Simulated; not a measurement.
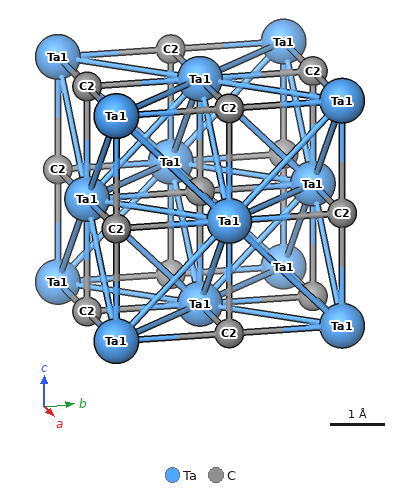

**Figure 1.** The input geometry (ball-and-stick view of the cell 4 times as large as that of the calculation, set on its symmetry axes, seen slightly off an axis; atoms are numbered from 1 in the order of the input). Near neighbours in the crystal (not all of them lie inside the picture): Ta has 6 C at 2.19 Å and 12 Ta at 3.09 Å; C has 6 Ta at 2.19 Å.

**TaC: geometry relaxation (part 1 of 2)**

System: TaC (Fm-3m, 2 atoms in the cell).
Method: DFT LDA, scalar-relativistic, plane waves, PAW, no spin polarisation.

The structure derives from an entry of the Crystallography Open Database. It belongs to a series of runs on one base structure; here: relaxed at 22 GPa. Figures and captions count atoms from 1; the log counts them from 0 in places.

## The program's output
```
Engine: dft, x86_64-unknown-linux-gnu
Pseudopotentials: kind: paw
Pseudopotential: Ta, paw, valence charge 13, recommended cutoff 420 eV (normal), Ta.paw
Pseudopotential: C, paw, valence charge 4, recommended cutoff 420 eV (normal), C.paw
Functional definition: SPW92
  exchange = slater_x
  correlation = pw_c
Crystal: 2 atoms, lattice volume = 20.893 Å³
Basis set: ecut = 420 eV, 411 PW (Γ)
Bands: 13, of which v1, the nominal top of the filled ones, is band 9 counted from 1 (8 counted from 0)
Symmetry: 48 space group operations
Space group: Fm-3m (ITA 225), of the structure as read, at distance tolerance 2.8e-5 Å
k-points: 145 of 4096
Non-local potential: Ta, projectors of the file, l = 0: 3, l = 1: 2, l = 2: 2, l = 3: 1
Non-local potential: C, projectors of the file, l = 0: 2, l = 1: 2, l = 2: 1
PAW form: soft (Blöchl's): semilocal exchange-correlation on the pseudo side does not see the compensation charge
PAW frozen core: Ta, regenerated for the run's functional, and the local potential with it (the file was generated under x = pbe(κ = 0.804, μ = 0.2195149727645171), c = pbe(β = 0.06672455060314922))
PAW frozen core: C, regenerated for the run's functional, and the local potential with it (the file was generated under x = pbe(κ = 0.804, μ = 0.2195149727645171), c = pbe(β = 0.06672455060314922))
PAW one-centre angular grid: Ta, 590 points (default); XC on 64 Gauss nodes
PAW one-centre angular grid: C, 110 points (default); XC on 64 Gauss nodes
Initial density: superposition of atomic densities (neutral atoms: chi_scale 0, normalization atom), corrected by the library's trained network
Initial wavefunctions: pseudopotential atomic-orbital guess
Functional: x = slater, c = lda
SCF iter   1: F=—  HF=-9926.978508 eV  |F-HF|=—  |Δ(HF+E_count)|=         —  Δρ=8.40e-3  dr2=1.67e-2  ethr=1.77e-3  ⟨swp⟩=5.2  Hψ=22392  notcnv=0  defer=106
automatic band count: the SCF goes on with 17 bands, as 13 were too few: the levels above may hold too much charge
preconditioner: auto → none  [metal: Δε(μ)=0.059 eV  Ē_g=15.248 eV  σ=0.150 eV  W_gap=0.10  n_scr=8 (ndim 8)  ℏωp=24.4 eV  f_vac=0.000  D(μ)=0.56/eV (n_scr^D=0)  sad-step TF]
SCF iter   2: F=—  HF=-9926.976841 eV  |F-HF|=—  |Δ(HF+E_count)|=   1.67e-3  Δρ=6.16e-3  dr2=9.76e-3  ethr=9.80e-5  ⟨swp⟩=1.0  Hψ=3625  notcnv=0  defer=106
SCF iter   3: F=—  HF=-9926.974531 eV  |F-HF|=—  |Δ(HF+E_count)|=   2.31e-3  Δρ=1.19e-3  dr2=3.15e-4  ethr=5.74e-5  ⟨swp⟩=1.1  Hψ=2311  notcnv=0  defer=106
SCF iter   4: F=—  HF=-9926.974414 eV  |F-HF|=—  |Δ(HF+E_count)|=   1.17e-4  Δρ=1.71e-4  dr2=6.37e-6  ethr=1.85e-6  ⟨swp⟩=1.1  Hψ=2310  notcnv=0  defer=106
SCF iter   5: F=—  HF=-9926.974413 eV  |F-HF|=—  |Δ(HF+E_count)|=   1.42e-6  Δρ=2.06e-5  dr2=7.94e-8  ethr=3.75e-8  ⟨swp⟩=2.0  Hψ=3282  notcnv=0  defer=106
SCF iter   6: F=-9926.974413 eV  HF=-9926.974413 eV  |F-HF|=1.44e-10  |Δ(HF+E_count)|=   1.07e-8  Δρ=1.97e-6  dr2=2.05e-10  ethr=4.67e-10  ⟨swp⟩=6.5  Hψ=10322  notcnv=0
SCF 1 converged in 6 iterations: F = -9926.974413 eV  dr2 = 2.05e-10
  greatest PAW one-centre occupation: 1.000 electrons in one spin orbital (limit 2), on the Ta atom at site 0 (counted from 0), in its partial waves of l = 0
relax step   1: F+E_penalty+E_count = -9926.97441279 eV  Δ(F+E_penalty+E_count) = +0.000e0 eV  max|allowed force component| = 1.959e-29 eV/Å  Δτ_max = 0.0000 Å  P = +11.000 GPa  Ω = 20.893 Å³  (6 SCF iters, dr2 threshold 1.00e-7 eV, accepted)
Crystal: 2 atoms, lattice volume = 20.019 Å³
Basis set: ecut = 420 eV, 387 PW (Γ)
Bands: 17, of which v1, the nominal top of the filled ones, is band 9 counted from 1 (8 counted from 0)
Initial density: handed on by an earlier stage of this run
Initial wavefunctions: those handed on with the density
iter 1 solved again at ethr=1.22e-4 eV; its pass at ethr=3.10e-3 eV (dr2=2.07e-2 eV) is discarded
SCF iter   1: F=—  HF=-9926.872069 eV  |F-HF|=—  |Δ(HF+E_count)|=         —  Δρ=9.65e-3  dr2=2.06e-2  ethr=1.22e-4  ⟨swp⟩=1.7  Hψ=14423  notcnv=0
preconditioner: auto → none  [metal: Δε(μ)=0.065 eV  Ē_g=15.850 eV  σ=0.150 eV  W_gap=0.11  n_scr=8 (ndim 8)  ℏωp=24.9 eV  f_vac=0.000  D(μ)=0.51/eV (n_scr^D=0)]
SCF iter   2: F=—  HF=-9926.867689 eV  |F-HF|=—  |Δ(HF+E_count)|=   4.38e-3  Δρ=4.08e-3  dr2=4.01e-3  ethr=1.21e-4  ⟨swp⟩=1.0  Hψ=2465  notcnv=0
SCF iter   3: F=—  HF=-9926.866713 eV  |F-HF|=—  |Δ(HF+E_count)|=   9.77e-4  Δρ=4.32e-4  dr2=3.38e-5  ethr=2.36e-5  ⟨swp⟩=1.0  Hψ=2465  notcnv=0
SCF iter   4: F=—  HF=-9926.866704 eV  |F-HF|=—  |Δ(HF+E_count)|=   9.23e-6  Δρ=6.57e-5  dr2=6.79e-7  ethr=1.99e-7  ⟨swp⟩=1.6  Hψ=2720  notcnv=0
iter 5 did not close the SCF: its close was put off for the readings that it lacked (scf_convergence_deferred on its scf_iter line)
SCF iter   5: F=-9926.866703 eV  HF=-9926.866703 eV  |F-HF|=8.00e-9  |Δ(HF+E_count)|=   6.60e-8  Δρ=8.93e-6  dr2=1.35e-8  ethr=4.00e-9  ⟨swp⟩=2.1  Hψ=2999  notcnv=0
SCF iter   6: F=-9926.866703 eV  HF=-9926.866703 eV  |F-HF|=3.64e-12  |Δ(HF+E_count)|=   1.31e-9  Δρ=6.71e-7  dr2=3.66e-11  ethr=7.96e-11  ⟨swp⟩=2.0  Hψ=6922  notcnv=0
SCF 2 converged in 6 iterations: F = -9926.866703 eV  dr2 = 3.66e-11
relax step   2: F+E_penalty+E_count = -9926.86670346 eV  Δ(F+E_penalty+E_count) = +1.077e-1 eV  max|allowed force component| = 2.235e-30 eV/Å  Δτ_max = 0.0000 Å  P = +29.917 GPa  Ω = 20.019 Å³  energy of the carried Pulay correction = +2.129e-3 eV  (6 SCF iters, dr2 threshold 2.00e-7 eV, accepted)
Crystal: 2 atoms, lattice volume = 20.376 Å³
iter 1 solved again at ethr=2.27e-5 eV; its pass at ethr=3.10e-3 eV (dr2=3.87e-3 eV) is discarded
SCF iter   1: F=—  HF=-9926.924184 eV  |F-HF|=—  |Δ(HF+E_count)|=         —  Δρ=4.09e-3  dr2=3.83e-3  ethr=2.27e-5  ⟨swp⟩=2.5  Hψ=13868  notcnv=0
preconditioner: auto → none  [metal: Δε(μ)=0.068 eV  Ē_g=15.588 eV  σ=0.150 eV  W_gap=0.11  n_scr=8 (ndim 8)  ℏωp=24.7 eV  f_vac=0.000  D(μ)=0.53/eV (n_scr^D=0)]
SCF iter   2: F=—  HF=-9926.923381 eV  |F-HF|=—  |Δ(HF+E_count)|=   8.03e-4  Δρ=1.70e-3  dr2=7.19e-4  ethr=2.25e-5  ⟨swp⟩=1.0  Hψ=2465  notcnv=0
SCF iter   3: F=—  HF=-9926.923193 eV  |F-HF|=—  |Δ(HF+E_count)|=   1.89e-4  Δρ=2.31e-4  dr2=1.06e-5  ethr=4.23e-6  ⟨swp⟩=1.0  Hψ=2465  notcnv=0
SCF iter   4: F=—  HF=-9926.923190 eV  |F-HF|=—  |Δ(HF+E_count)|=   2.22e-6  Δρ=3.96e-5  dr2=2.89e-7  ethr=6.24e-8  ⟨swp⟩=1.4  Hψ=2610  notcnv=0
iter 5 did not close the SCF: its close was put off for the readings that it lacked (scf_convergence_deferred on its scf_iter line)
SCF iter   5: F=-9926.923190 eV  HF=-9926.923190 eV  |F-HF|=1.33e-8  |Δ(HF+E_count)|=   8.15e-8  Δρ=8.77e-6  dr2=1.72e-8  ethr=1.70e-9  ⟨swp⟩=2.0  Hψ=3527  notcnv=0
SCF iter   6: F=-9926.923190 eV  HF=-9926.923190 eV  |F-HF|=3.80e-10  |Δ(HF+E_count)|=   2.98e-9  Δρ=1.41e-6  dr2=4.20e-10  ethr=1.01e-10  ⟨swp⟩=2.0  Hψ=6520  notcnv=0
SCF 3 converged in 6 iterations: F = -9926.923190 eV  dr2 = 4.20e-10
relax step   3: F+E_penalty+E_count = -9926.92319038 eV  Δ(F+E_penalty+E_count) = -5.649e-2 eV  max|allowed force component| = 1.808e-30 eV/Å  Δτ_max = 0.0000 Å  P = +21.714 GPa  Ω = 20.376 Å³  energy of the carried Pulay correction = +1.249e-3 eV  (6 SCF iters, dr2 threshold 2.00e-7 eV, accepted)
Crystal: 2 atoms, lattice volume = 20.363 Å³
iter 1 solved again at ethr=2.76e-8 eV; its pass at ethr=3.10e-3 eV (dr2=4.69e-6 eV) is discarded
SCF iter   1: F=—  HF=-9926.921497 eV  |F-HF|=—  |Δ(HF+E_count)|=         —  Δρ=1.43e-4  dr2=4.66e-6  ethr=2.76e-8  ⟨swp⟩=2.0  Hψ=12996  notcnv=0
preconditioner: auto → none  [metal: Δε(μ)=0.074 eV  Ē_g=15.606 eV  σ=0.150 eV  W_gap=0.12  n_scr=8 (ndim 8)  ℏωp=24.7 eV  f_vac=0.000  D(μ)=0.53/eV (n_scr^D=0)]
SCF iter   2: F=—  HF=-9926.921496 eV  |F-HF|=—  |Δ(HF+E_count)|=   9.68e-7  Δρ=5.91e-5  dr2=8.72e-7  ethr=2.74e-8  ⟨swp⟩=1.0  Hψ=2465  notcnv=0
iter 3 did not close the SCF: its close was put off for the readings that it lacked (scf_convergence_deferred on its scf_iter line)
SCF iter   3: F=-9926.921496 eV  HF=-9926.921496 eV  |F-HF|=8.87e-9  |Δ(HF+E_count)|=   2.27e-7  Δρ=8.01e-6  dr2=1.27e-8  ethr=5.13e-9  ⟨swp⟩=1.0  Hψ=2465  notcnv=0
iter 4 did not close the SCF: its close was put off for the readings that it lacked (scf_convergence_deferred on its scf_iter line)
SCF iter   4: F=-9926.921496 eV  HF=-9926.921496 eV  |F-HF|=2.20e-10  |Δ(HF+E_count)|=   4.42e-9  Δρ=1.36e-6  dr2=3.41e-10  ethr=7.49e-11  ⟨swp⟩=1.4  Hψ=2597  notcnv=0
iter 5 did not close the SCF: its close was put off for the readings that it lacked (scf_convergence_deferred on its scf_iter line)
SCF iter   5: F=-9926.921496 eV  HF=-9926.921496 eV  |F-HF|=1.82e-11  |Δ(HF+E_count)|=  1.06e-10  Δρ=3.07e-7  dr2=2.11e-11  ethr=2.00e-12  ⟨swp⟩=2.0  Hψ=3538  notcnv=0
SCF iter   6: F=-9926.921496 eV  HF=-9926.921496 eV  |F-HF|=1.09e-11  |Δ(HF+E_count)|=    0.00e0  Δρ=5.07e-8  dr2=5.47e-13  ethr=1.00e-12  ⟨swp⟩=1.0  Hψ=5510  notcnv=0
SCF 4 converged in 6 iterations: F = -9926.921496 eV  dr2 = 5.47e-13
relax step   4: F+E_penalty+E_count = -9926.92149565 eV  Δ(F+E_penalty+E_count) = +1.695e-3 eV  max|allowed force component| = 1.874e-30 eV/Å  Δτ_max = 0.0000 Å  P = +21.993 GPa  Ω = 20.363 Å³  energy of the carried Pulay correction = +1.280e-3 eV  (6 SCF iters, dr2 threshold 2.00e-7 eV, accepted)
Initial wavefunctions: pseudopotential atomic-orbital guess (no wavefunctions were taken with the density)
iter 1 solved again at ethr=3.87e-8 eV; its pass at ethr=3.10e-3 eV (dr2=6.58e-6 eV) is discarded
SCF iter   1: F=—  HF=-9926.920342 eV  |F-HF|=—  |Δ(HF+E_count)|=         —  Δρ=1.21e-4  dr2=5.47e-7  ethr=3.87e-8  ⟨swp⟩=3.4  Hψ=19396  notcnv=0
SCF iter   2: F=—  HF=-9926.920343 eV  |F-HF|=—  |Δ(HF+E_count)|=   7.03e-7  Δρ=5.85e-5  dr2=1.02e-7  ethr=3.22e-9  ⟨swp⟩=1.0  Hψ=2469  notcnv=0
SCF iter   3: F=—  HF=-9926.920343 eV  |F-HF|=—  |Δ(HF+E_count)|=   4.84e-8  Δρ=4.44e-6  dr2=5.52e-10  ethr=5.98e-10  ⟨swp⟩=1.3  Hψ=2688  notcnv=0
iter 4 did not close the SCF: its close was put off for the readings that it lacked (scf_convergence_deferred on its scf_iter line)
SCF iter   4: F=-9926.920343 eV  HF=-9926.920343 eV  |F-HF|=3.64e-12  |Δ(HF+E_count)|=  2.91e-10  Δρ=1.57e-7  dr2=2.21e-12  ethr=3.25e-12  ⟨swp⟩=2.0  Hψ=3207  notcnv=0
iter 5 did not close the SCF: its close was put off for the readings that it lacked (scf_convergence_deferred on its scf_iter line)
SCF iter   5: F=-9926.920343 eV  HF=-9926.920343 eV  |F-HF|=0.00e0  |Δ(HF+E_count)|=  3.64e-12  Δρ=1.90e-8  dr2=2.87e-14  ethr=1.00e-12  ⟨swp⟩=1.0  Hψ=2465  notcnv=0
iter 6 did not close the SCF: its close was put off for the readings that it lacked (scf_convergence_deferred on its scf_iter line)
SCF iter   6: F=-9926.920343 eV  HF=-9926.920343 eV  |F-HF|=3.64e-12  |Δ(HF+E_count)|=  1.82e-12  Δρ=2.81e-9  dr2=6.99e-16  ethr=1.00e-12  ⟨swp⟩=1.0  Hψ=2465  notcnv=0
iter 7 did not close the SCF: its close was put off for the readings that it lacked (scf_convergence_deferred on its scf_iter line)
SCF iter   7: F=-9926.920343 eV  HF=-9926.920343 eV  |F-HF|=1.82e-12  |Δ(HF+E_count)|=  1.82e-12  Δρ=6.26e-10  dr2=8.45e-17  ethr=1.00e-12  ⟨swp⟩=1.0  Hψ=2465  notcnv=0
SCF iter   8: F=-9926.920343 eV  HF=-9926.920343 eV  |F-HF|=3.64e-12  |Δ(HF+E_count)|=  5.46e-12  Δρ=1.90e-10  dr2=6.07e-18  ethr=1.00e-12  ⟨swp⟩=2.0  Hψ=6159  notcnv=0
SCF 5 converged in 8 iterations: F = -9926.920343 eV  dr2 = 6.07e-18
relax step   5: F+E_penalty+E_count = -9926.92034319 eV  Δ(F+E_penalty+E_count) = +1.152e-3 eV  max|allowed force component| = 2.728e-30 eV/Å  Δτ_max = 0.0000 Å  P = +21.917 GPa  Ω = 20.363 Å³  stress off target by 8.32e-2 GPa  SCF on the basis re-selected at this cell (its energy is not comparable with the rows above)  (8 SCF iters)
basis re-selected at this cell: Δ(F+E_penalty+E_count) = +1.152e-3 eV, ΔP = -0.076 GPa vs the last step (what re-selecting the basis moved, of the pressure what is left beyond the Pulay correction that the steps carried, after the strain that the cell walked since its last selection, with what the two solves' SCF thresholds leave and, on support functions, any second-order correction that the steps lacked; it is no measure of the basis error at this ecutwfc). This SCF's stress stands 8.32e-2 GPa from its target on what of the cell is left free (relax.cell.stress_tol is 2.00e-2 GPa) and its largest allowed force component is 2.73e-30 eV/Å (relax.f_tol is 1.00e-3 eV/Å): not within both, so this SCF does not close the relaxation
Crystal: 2 atoms, lattice volume = 20.359 Å³
iter 1 solved again at ethr=2.44e-9 eV; its pass at ethr=3.10e-3 eV (dr2=4.15e-7 eV) is discarded
```

The LDA cell relaxation behind this (2 atoms in its input) took 19 s of wall time on one thread of Intel Xeon Platinum 8488C (Sapphire Rapids), with a peak memory of 0.41 GiB. The command was `dft run input.yaml --threads 1 --pin off --max-ram 3072MiB --backend cpu --events-out ev --progress --plain --runs-dir out`. The host was shared with other jobs. The program was a development build.
